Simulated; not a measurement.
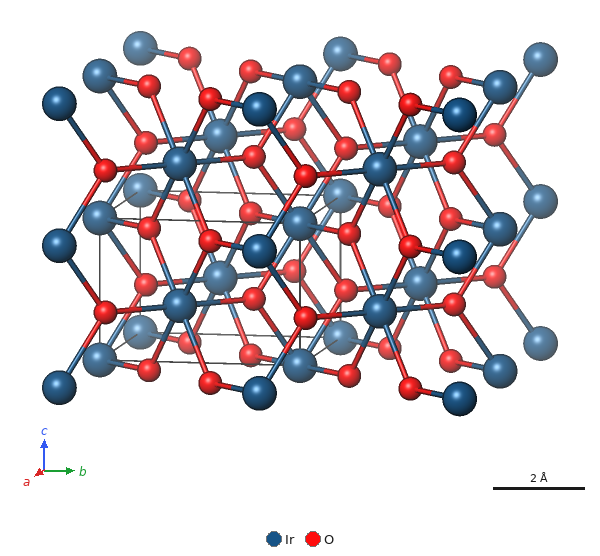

**Figure 1.** The structure as given in the input (ball-and-stick view of the cell of the calculation, repeated 2 × 2 × 2, seen slightly off an axis).

## Band-structure calculation, with input and output: IrO₂ (part 1 of 2)

IrO₂ (P4₂/mnm, 6 atoms in the cell), computed with DFT HSE06, scalar-relativistic, plane waves, PAW, no spin polarisation (unnamed code).

The structure derives from an entry of the Crystallography Open Database.

Input file:
```yaml
crystal:
  lattice:
    - [4.5288198221, 0.0, 0.0]
    - [0.0, 4.5288198221, 0.0]
    - [0.0, 0.0, 3.1798360807]
  atoms:
    - { symbol: Ir, position: [0.0, 0.0, 0.0] }
    - { symbol: Ir, position: [0.5, 0.5, 0.5] }
    - { symbol: O, position: [0.3084157492, 0.3084157492, 0.0] }
    - { symbol: O, position: [0.1915842508, 0.8084157492, 0.5] }
    - { symbol: O, position: [0.6915842508, 0.6915842508, 0.0] }
    - { symbol: O, position: [0.8084157492, 0.1915842508, 0.5] }
basis:
  ecutwfc: 420
kpoints:
  mp_grid: { grid: [6, 6, 8] }
  band_path:
    path:
      - [[0.0, 0.0, 0.0], [0.0, 0.5, 0.0], [0.5, 0.5, 0.0], [0.0, 0.0, 0.0], [0.0, 0.0, 0.5], [0.0, 0.5, 0.5], [0.5, 0.5, 0.5], [0.0, 0.0, 0.5]]
      - [[0.0, 0.5, 0.0], [0.0, 0.5, 0.5]]
      - [[0.5, 0.5, 0.0], [0.5, 0.5, 0.5]]
    npoints: 4
hamiltonian:
  xc: hse06
scf:
  occupations: { method: gaussian, width: 0.1 }
output:
  forces: true
  stress: true
  eigenvalues: true
  populations: true
  dos: { projected: true, de: 0.02 }
  bader: false
  write_density: true
  write_potential: true
  elf: true
  volumetric_format: npy
```

Machine: 4 threads of Arm Neoverse V1, 24 GiB of memory available, shared host.

Run as:
```bash
dft run input.yaml --threads 4 --pin off --max-ram 10240MiB --backend cpu --events-out ev --progress --plain --runs-dir out
```

Output:
```
Warning: output.stress: scf.convergence.dr2_threshold = 1e-7 eV (the SCF's general default) is looser than the 6e-10 eV advised for a printed stress (1e-10 eV for each atom of the cell: 6). What an SCF threshold leaves in a stress goes as its square root, and in the free energy as the threshold itself, and one threshold admits the most on a small cell: of the crystals measured, under no hybrid functional and no lock of the moments, on runs that ended without the residual-converged pass, on stresses that held no estimate of that error, the worst erred by over 100 MPa in a component at 1e-7 eV an atom and by under 5 at 1e-10. Set scf.convergence.dr2_threshold to 6e-10 eV or tighter. The threshold is an SCF's pass mark: one that does not reach it within its budget of iterations ends unconverged, or closes short of it on a stop that the run arms, and scf.convergence.dr2_threshold's page says what that costs each kind of run
Warning: output.stress: scf.exx.energy_threshold = 1e-6 eV is looser than the 6e-8 eV advised for a stress under a hybrid functional (1e-8 eV for each atom of the cell: 6). Every SCF of the exchange loop can meet its threshold on dr2 while the loop round them stops early: no threshold on dr2 bounds what that leaves in the stress. Set scf.exx.energy_threshold to 6e-8 eV or tighter. The threshold is the loop's pass mark: a loop that does not reach it within its budget of cycles ends unconverged, and scf.exx.energy_threshold's page has the law
Engine: dft, aarch64-unknown-linux-gnu
Pseudopotentials: kind: paw
Pseudopotential: Ir, paw, valence charge 17, recommended cutoff 420 eV (normal), Ir.paw
Pseudopotential: O, paw, valence charge 6, recommended cutoff 420 eV (normal), O.paw
Functional definition: HSE06
  parameter a = 0.25
  parameter omega = 0.11/bohr
  exchange = pbe_x - a*pbe_x_sr(omega) + a*exact_x_sr(omega)
  correlation = pbe_c
Crystal: 6 atoms, lattice volume = 65.219 Å³
Basis set: ecut = 420 eV, 1251 PW (Γ), exchange–correlation on 64×64×48 points (8 copies of the dense FFT grid, shifted against one another)
Bands: 35, of which v1, the nominal top of the filled ones, is band 29 counted from 1 (28 counted from 0)
Symmetry: 16 space group operations
Space group: P42/mnm (ITA 136), of the structure as read, at distance tolerance 4.0e-5 Å
k-points: 50 of 288
Non-local potential: Ir, projectors of the file, l = 0: 3, l = 1: 2, l = 2: 2, l = 3: 1
Non-local potential: O, projectors of the file, l = 0: 2, l = 1: 2, l = 2: 1
PAW form: soft (Blöchl's): semilocal exchange-correlation on the pseudo side does not see the compensation charge
PAW frozen core: Ir, regenerated for the run's functional, and the local potential with it (the file was generated under x = pbe(κ = 0.804, μ = 0.2195149727645171), c = pbe(β = 0.06672455060314922))
PAW frozen core: O, regenerated for the run's functional, and the local potential with it (the file was generated under x = pbe(κ = 0.804, μ = 0.2195149727645171), c = pbe(β = 0.06672455060314922))
PAW one-centre angular grid: Ir, 590 points (default); XC on 64 Gauss nodes
PAW one-centre angular grid: O, 110 points (default); XC on 96 Gauss nodes
Initial density: superposition of atomic densities (neutral atoms: chi_scale 0, normalization atom), corrected by the library's trained network
Initial wavefunctions: pseudopotential atomic-orbital guess
Functional: x = pbe(κ = 0.804, μ = 0.2195149727645171), c = pbe(β = 0.06672455060314922), warm-up for x = pbe(κ = 0.804, μ = 0.2195149727645171) + 0.25 (exact − pbe) at short range (hse, ω = 0.20786987370883472 Å⁻¹), c = pbe(β = 0.06672455060314922); HSE06 as pw.x's `hse` composes it (authors' and Libxc's form: `xc: wpbeh`)
SCF iter   1: F=—  HF=-26135.263423 eV  |F-HF|=—  |Δ(HF+E_count)|=         —  Δρ=3.93e-3  dr2=5.13e-3  ethr=1.77e-3  ⟨swp⟩=6.1  Hψ=7036  notcnv=0
preconditioner: auto → Kerker (q_TF=auto, 2.675 Å⁻¹)  [metal: Δε(μ)=0.032 eV  Ē_g=10.916 eV  σ=0.100 eV  W_gap=0.17  n_scr=18 (ndim 8)  ℏωp=29.8 eV  f_vac=0.033  D(μ)=2.86/eV (n_scr^D=30)]
SCF iter   2: F=—  HF=-26135.264444 eV  |F-HF|=—  |Δ(HF+E_count)|=   1.02e-3  Δρ=1.90e-3  dr2=8.98e-4  ethr=8.84e-6  ⟨swp⟩=3.1  Hψ=4292  notcnv=0  defer=1
iter 3 solved again at ethr=8.92e-8 eV; its pass at ethr=1.55e-6 eV (dr2=5.18e-5 eV) is discarded
SCF iter   3: F=—  HF=-26135.264771 eV  |F-HF|=—  |Δ(HF+E_count)|=   3.28e-4  Δρ=4.35e-4  dr2=5.26e-5  ethr=8.92e-8  ⟨swp⟩=2.1  Hψ=7647  notcnv=0  defer=1
SCF iter   4: F=—  HF=-26135.264801 eV  |F-HF|=—  |Δ(HF+E_count)|=   2.98e-5  Δρ=1.32e-4  dr2=7.92e-6  ethr=8.92e-8  ⟨swp⟩=3.0  Hψ=3580  notcnv=0
SCF iter   5: F=—  HF=-26135.264806 eV  |F-HF|=—  |Δ(HF+E_count)|=   4.45e-6  Δρ=3.40e-5  dr2=9.68e-7  ethr=1.37e-8  ⟨swp⟩=3.0  Hψ=3700  notcnv=0
SCF iter   6: F=—  HF=-26135.264806 eV  |F-HF|=—  |Δ(HF+E_count)|=   4.01e-7  Δρ=1.07e-5  dr2=9.99e-8  ethr=1.67e-9  ⟨swp⟩=3.0  Hψ=3549  notcnv=0
SCF iter   7: F=—  HF=-26135.264806 eV  |F-HF|=—  |Δ(HF+E_count)|=   5.29e-8  Δρ=3.28e-6  dr2=3.94e-9  ethr=1.72e-10  ⟨swp⟩=3.0  Hψ=4048  notcnv=0
SCF iter   8: F=-26135.264806 eV  HF=-26135.264806 eV  |F-HF|=2.11e-10  |Δ(HF+E_count)|=   4.90e-9  Δρ=5.61e-7  dr2=1.23e-10  ethr=6.79e-12  ⟨swp⟩=3.0  Hψ=3998  notcnv=0
SCF 1 converged in 8 iterations: F = -26135.264806 eV  dr2 = 1.23e-10
  greatest PAW one-centre occupation: 1.000 electrons in one spin orbital (limit 2), on the Ir atom at site 1 (counted from 0), in its partial waves of l = 0
Initial density: handed on by an earlier stage of this run
Initial wavefunctions: those handed on with the density
Functional: x = pbe(κ = 0.804, μ = 0.2195149727645171) + 0.25 (exact − pbe) at short range (hse, ω = 0.20786987370883472 Å⁻¹), c = pbe(β = 0.06672455060314922); HSE06 as pw.x's `hse` composes it (authors' and Libxc's form: `xc: wpbeh`)
Exchange kernel: α = 0.2500, screened, ω = 0.2079 Å⁻¹, Wigner–Seitz truncation, v(0) = 1046.8979 eV·Å³, q-mesh 6×6×8, nearest image of the exchange supercell L = 25.44 Å, pair-density grid 30×30×20, without the augmentation charges, whose exchange is taken in its separable form by FFT convolution over the k-point mesh (sized by the pseudopotential files, 32×32×24 at the most), smooth part of the exact exchange by density-matrix convolution
Frozen-core exchange: fock
iter 1 solved again at ethr=1.49e-4 eV; its pass at ethr=1.00e-1 eV (dr2=8.63e-2 eV) is discarded
SCF iter   1: F=—  HF=-26137.025386 eV  |F-HF|=—  |Δ(HF+E_count)|=         —  Δρ=1.44e-2  dr2=9.19e-2  ethr=1.49e-4  ⟨swp⟩=4.8  Hψ=7696  notcnv=0
preconditioner: auto → Kerker (q_TF=auto, 2.675 Å⁻¹)  [metal: Δε(μ)=0.050 eV  Ē_g=12.927 eV  σ=0.100 eV  W_gap=0.28  n_scr=18 (ndim 8)  ℏωp=29.8 eV  f_vac=0.033  D(μ)=2.52/eV (n_scr^D=18)]
SCF iter   2: F=—  HF=-26137.003689 eV  |F-HF|=—  |Δ(HF+E_count)|=   2.17e-2  Δρ=7.37e-3  dr2=1.91e-2  ethr=1.44e-4  ⟨swp⟩=2.1  Hψ=3222  notcnv=0
SCF iter   3: F=—  HF=-26137.037165 eV  |F-HF|=—  |Δ(HF+E_count)|=   3.35e-2  Δρ=3.94e-3  dr2=6.64e-3  ethr=2.27e-5  ⟨swp⟩=3.1  Hψ=4230  notcnv=0  defer=1
SCF iter   4: F=—  HF=-26137.035614 eV  |F-HF|=—  |Δ(HF+E_count)|=   1.55e-3  Δρ=7.97e-4  dr2=4.23e-4  ethr=1.04e-5  ⟨swp⟩=3.0  Hψ=3391  notcnv=0
SCF iter   5: F=—  HF=-26137.036979 eV  |F-HF|=—  |Δ(HF+E_count)|=   1.36e-3  Δρ=6.72e-4  dr2=1.33e-4  ethr=3.13e-7  ⟨swp⟩=3.8  Hψ=4814  notcnv=0  defer=2
SCF iter   6: F=—  HF=-26137.036943 eV  |F-HF|=—  |Δ(HF+E_count)|=   3.59e-5  Δρ=9.17e-5  dr2=3.58e-5  ethr=1.93e-7  ⟨swp⟩=3.0  Hψ=3628  notcnv=0
SCF iter   7: F=-26137.037042 eV  HF=-26137.037047 eV  |F-HF|=5.04e-6  |Δ(HF+E_count)|=   1.04e-4  Δρ=2.21e-4  dr2=1.73e-5  ethr=6.25e-9  ⟨swp⟩=4.1  Hψ=5153  notcnv=0  defer=3
SCF 2 stopped early in 7 iterations: F = -26137.037042 eV  dr2 = 1.73e-5
  Residual-converged pass: ⟨swp⟩=3.1  Hψ=4573  notcnv=0  max |occ|·‖R‖ = 6.7e-6 eV (tolerance 6.7e-6 eV)  dr2=1.73e-5  dr2_onsite=6.96e-7  max |Δocc| = 1.3e-9
hybrid outer 1: dexx = +4.644e-2 eV, tail = 1.57e-4 eV
Exchange kernel: α = 0.2500, screened, ω = 0.2079 Å⁻¹, Wigner–Seitz truncation, v(0) = 1046.8979 eV·Å³, q-mesh 6×6×8, nearest image of the exchange supercell L = 25.44 Å, pair-density grid 30×30×20, without the augmentation charges, whose exchange is taken in its separable form by FFT convolution over the k-point mesh (sized by the pseudopotential files, 32×32×24 at the most), smooth part of the exact exchange by density-matrix convolution
Frozen-core exchange: fock
SCF iter   1: F=—  HF=-26137.036937 eV  |F-HF|=—  |Δ(HF+E_count)|=         —  Δρ=1.90e-4  dr2=7.28e-6  ethr=1.36e-6  ⟨swp⟩=4.1  Hψ=4147  notcnv=0
preconditioner: auto → Kerker (q_TF=auto, 2.675 Å⁻¹)  [metal: Δε(μ)=0.050 eV  Ē_g=12.909 eV  σ=0.100 eV  W_gap=0.27  n_scr=18 (ndim 8)  ℏωp=29.8 eV  f_vac=0.034  D(μ)=2.44/eV (n_scr^D=18)]
SCF iter   2: F=—  HF=-26137.036943 eV  |F-HF|=—  |Δ(HF+E_count)|=   6.17e-6  Δρ=1.51e-4  dr2=3.76e-6  ethr=8.10e-9  ⟨swp⟩=3.2  Hψ=4053  notcnv=0  defer=5
SCF iter   3: F=—  HF=-26137.036942 eV  |F-HF|=—  |Δ(HF+E_count)|=   7.99e-7  Δρ=1.75e-5  dr2=2.25e-7  ethr=5.52e-9  ⟨swp⟩=3.2  Hψ=3641  notcnv=0  defer=5
SCF iter   4: F=—  HF=-26137.036943 eV  |F-HF|=—  |Δ(HF+E_count)|=   4.25e-7  Δρ=7.51e-6  dr2=2.48e-8  ethr=1.25e-10  ⟨swp⟩=3.6  Hψ=4718  notcnv=0  defer=6
SCF iter   5: F=—  HF=-26137.036943 eV  |F-HF|=—  |Δ(HF+E_count)|=   1.54e-8  Δρ=4.24e-6  dr2=1.16e-8  ethr=2.73e-11  ⟨swp⟩=3.3  Hψ=4596  notcnv=0  defer=8
SCF iter   6: F=-26137.036943 eV  HF=-26137.036943 eV  |F-HF|=8.37e-11  |Δ(HF+E_count)|=   2.77e-9  Δρ=1.30e-6  dr2=7.17e-10  ethr=1.89e-11  ⟨swp⟩=3.2  Hψ=3636  notcnv=0  defer=6
SCF 3 converged in 6 iterations: F = -26137.036943 eV  dr2 = 7.17e-10
  Residual-converged pass: ⟨swp⟩=4.0  Hψ=4865  notcnv=0  max |occ|·‖R‖ = 2.7e-7 eV (tolerance 2.7e-7 eV)  dr2=7.13e-10  dr2_onsite=2.97e-11  max |Δocc| = 1.2e-11
hybrid outer 2: dexx = +1.429e-5 eV, tail = 1.19e-7 eV, Δε = 5.49e-3 eV (about 1.95e-4 eV left of the loop's levels), ΔF = 1.41e-3 eV/Å (tail 5.26e-4)
Exchange kernel: α = 0.2500, screened, ω = 0.2079 Å⁻¹, Wigner–Seitz truncation, v(0) = 1046.8979 eV·Å³, q-mesh 6×6×8, nearest image of the exchange supercell L = 25.44 Å, pair-density grid 30×30×20, without the augmentation charges, whose exchange is taken in its separable form by FFT convolution over the k-point mesh (sized by the pseudopotential files, 32×32×24 at the most), smooth part of the exact exchange by density-matrix convolution
Frozen-core exchange: fock
SCF iter   1: F=—  HF=-26137.036944 eV  |F-HF|=—  |Δ(HF+E_count)|=         —  Δρ=8.52e-6  dr2=1.06e-8  ethr=1.02e-9  ⟨swp⟩=5.1  Hψ=4294  notcnv=0
preconditioner: auto → Kerker (q_TF=auto, 2.675 Å⁻¹)  [metal: Δε(μ)=0.047 eV  Ē_g=12.908 eV  σ=0.100 eV  W_gap=0.25  n_scr=18 (ndim 8)  ℏωp=29.8 eV  f_vac=0.034  D(μ)=2.43/eV (n_scr^D=18)]
SCF iter   2: F=—  HF=-26137.036944 eV  |F-HF|=—  |Δ(HF+E_count)|=   8.23e-9  Δρ=6.27e-6  dr2=5.50e-9  ethr=1.33e-11  ⟨swp⟩=3.2  Hψ=3619  notcnv=0  defer=6
SCF iter   3: F=—  HF=-26137.036944 eV  |F-HF|=—  |Δ(HF+E_count)|=   1.44e-9  Δρ=9.15e-7  dr2=4.67e-10  ethr=8.46e-12  ⟨swp⟩=3.0  Hψ=3338  notcnv=0  defer=7
SCF iter   4: F=-26137.036944 eV  HF=-26137.036944 eV  |F-HF|=3.64e-12  |Δ(HF+E_count)|=  3.49e-10  Δρ=3.31e-7  dr2=6.85e-11  ethr=1.40e-12 (applied; sched 1.00e-12)  ⟨swp⟩=3.1  Hψ=3564  notcnv=0
SCF 4 converged in 4 iterations: F = -26137.036944 eV  dr2 = 6.85e-11
  Residual-converged pass: ⟨swp⟩=3.0  Hψ=3862  notcnv=0  max |occ|·‖R‖ = 2.6e-7 eV (tolerance 2.7e-7 eV)  dr2=6.86e-11  dr2_onsite=2.75e-12  max |Δocc| = 7.8e-13
```

Run time: the HSE06 single point behind this (6 atoms in its input) needed 9.1 min on 4 threads of Arm Neoverse V1. The machine was shared with other jobs. The unnamed code was a development build.
